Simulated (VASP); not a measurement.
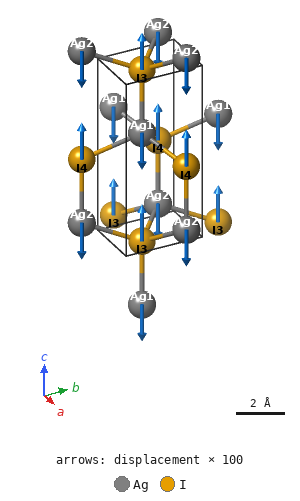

A relaxation of solid AgI (set up in P6_3mc). The starting structure is drawn; blue arrows show the displacements (the part carried along by the change of the cell is left out), 100 times their true length.

The picture is a ball-and-stick view of the cell of the calculation, seen slightly off an axis.

The run lets cell and atoms move.

All numbers below come from Kohn-Sham DFT of a periodic cell, PBE, VASP PAW PBE potentials, recommended in VASP.

The input:
```
PREC = Accurate
ENCUT = 600
EDIFF = 1E-6
ISMEAR = 0
SIGMA = 0.03
LREAL = F
LASPH = T
NELM = 80
ALGO = Normal
ISIF = 3
LWAVE = F
LCHARG = F
GGA = PE
IBRION = 2
NSW = 90
EDIFFG = -0.01
```

Launched with:
```bash
cat potpaw_PBE.64/Ag/POTCAR potpaw_PBE.64/I/POTCAR > POTCAR
mpirun -np 1 vasp_std > vasp.out
```

What did the optimiser do to the structure, and how much energy did it gain?

Answer. After 9 geometry steps the energy has fallen by 10.9 meV per atom. The largest force component goes from 0.082 to 0.00097 eV/Å. Pressure: 1.74 GPa at the start and 0.00 GPa at the end. The largest moves relative to the cell, 0.016 Å, are those of Ag1, Ag2, I3 and I4. I3 goes along +c. Largest moves by element: I 0.016 Å, Ag 0.016 Å. Cell: a = b 4.590 → 4.677 Å (+1.9 %), c 7.520 → 7.671 Å (+2.0 %). Volume +5.9 %. Near-neighbour distances that change, for instance: Ag1–I3 2.782 → 2.871 Å, Ag1–I4 2.825 → 2.867 Å. The space group stays P6_3mc (No. 186).

The PBE cell relaxation behind this (4 atoms in its input) took 4.7 min of wall time on one MPI rank of Intel Xeon 6975P-C (Granite Rapids). The host was shared with other jobs, which can slow a run.
